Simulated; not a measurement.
```xyz
12
Lattice="4.3362 0.0000 0.0000 -2.1681 3.7552 0.0000 13.0087 -7.5106 20.6393" Properties=species:S:1:pos:R:3 pbc="T T T"
Sb    4.3362    0.0000    0.6219
Ga   -0.0001    2.5035    1.5067
Sb    6.5043   -1.2518    4.1595
Ga    2.1682    1.2517    5.0438
Sb    8.6724   -2.5035    7.6941
Ga    4.3363   -0.0001    8.5845
P    10.8406   -3.7553   10.9498
In    6.5044   -1.2518   11.7310
P    13.0086   -5.0070   14.2950
In    8.6725   -2.5036   15.0723
P    15.1768   -6.2588   17.6376
In   10.8406   -3.7553   18.4198
```

All numbers below come from DFT r2SCAN, scalar-relativistic, plane waves, PAW.

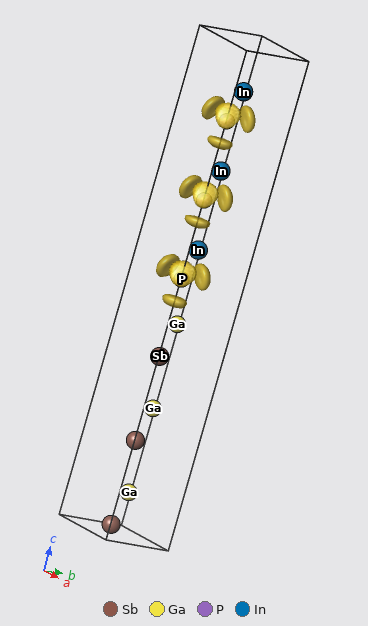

InGaSbP (interface cell). Isosurface of the ELF at 0.85 (yellow), seen slightly off an axis. Only the valence region is drawn (cores and ρ < 0.01 e/Å³ removed).

Core electrons are frozen (PAW), and the valence fields are smoothed inside the atomic spheres.

**What do the ELF domains correspond to?**

At this value the surface marks out one lobe of the valence shell of P pointing towards Ga (polar bonds) and eleven lobes of the valence shell of P pointing towards In (polar bonds), counted in one cell of 12 atoms. Any copies at cell faces, edges or corners count once. Profiles from the grid: Ga–P (2.37 Å): the ELF peaks at about 0.90 in the valence shell of P, 0.9 Å from its nucleus, and is about 0.75 at the midpoint. In–P (2.56 Å): the ELF peaks at about 0.90 in the valence shell of P, 0.9 Å from its nucleus, and is about 0.60 at the midpoint.

Time and hardware: the r2SCAN cell relaxation behind this (12 atoms in its input) took 8.8 min of wall time on 2 threads of Intel Xeon 6975P-C (Granite Rapids), with a peak memory of 2.2 GiB. Command: `dft run input.yaml --threads 2 --pin off --max-ram 5120MiB --backend cpu --events-out ev --progress --plain --runs-dir out`. The host was shared with other jobs. The program was a development build.
